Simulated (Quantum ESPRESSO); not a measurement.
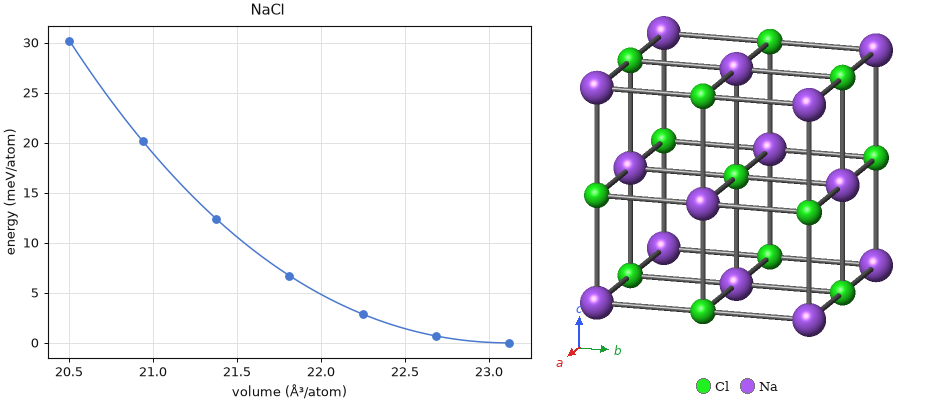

The picture above shows the energy against volume for NaCl, space group Fm-3m (No. 225). The conventional cell is drawn beside the plot.

The given structure:
```
Cl Na
1.0
     0.00000    2.79406    2.79406
     2.79406    0.00000    2.79406
     2.79406    2.79406    0.00000
Cl Na
1 1
Direct
  0.50000 0.50000 0.50000
  0.00000 0.00000 0.00000
```

Method: plane-wave DFT, no spin polarisation; energies at scaled volumes of the given cell, shape and fractions fixed, counted from the fit's minimum, third-order Birch-Murnaghan fit (Quantum ESPRESSO 7.5). Level: vdW-DF2.

- k mesh: 8×8×8
- occupations: Fermi–Dirac
- smearing width: 0.05 eV
- potentials: PseudoDojo 0.4.1 SR PBE standard
- wave cutoff: 1197 eV
- density cutoff: 4789 eV

This calculation gives: equilibrium volume 23.12 Å³/atom and bulk modulus 26.1 GPa.

Now the level changes from vdW-DF2 to AM05. How do these quantities change?

The equilibrium volume falls from 23.12 to 22.92 Å³/atom (−0.9 %) and the bulk modulus falls from 26.1 to 22.4 GPa (−14 %).

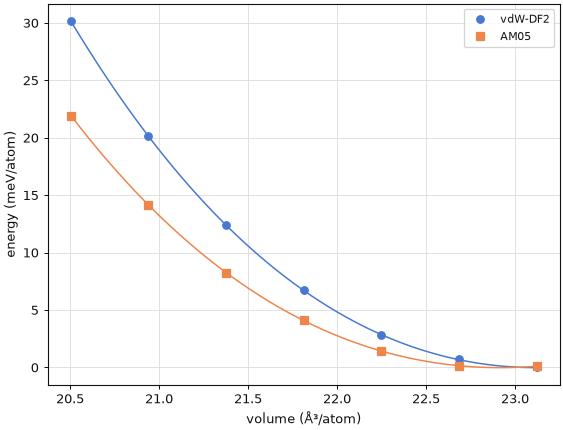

The two results together.

For vdW-DF2, limits of the calculation: the fit and the printed pressures may not fully agree, or the minimum may lie near the end of the range; potentials made for another functional.

For AM05, limits of the calculation: potentials made for another functional.

V0 and the bulk modulus come from third-order Birch–Murnaghan fits.

Wall-clock times with 2 atoms in the input: AM05 single point (7 runs), 25 to 27 s each; vdW-DF2 single point (7 runs), 88 to 91 s each; AM05 equation of state, 3.1 min; vdW-DF2 equation of state, 10 min. They ran on one thread of Arm Neoverse V1. Launch command: `OMP_NUM_THREADS=1 pw.x -in pw.in > pw.out`. Each time covers all that its run computed. The hosts were shared with other jobs.
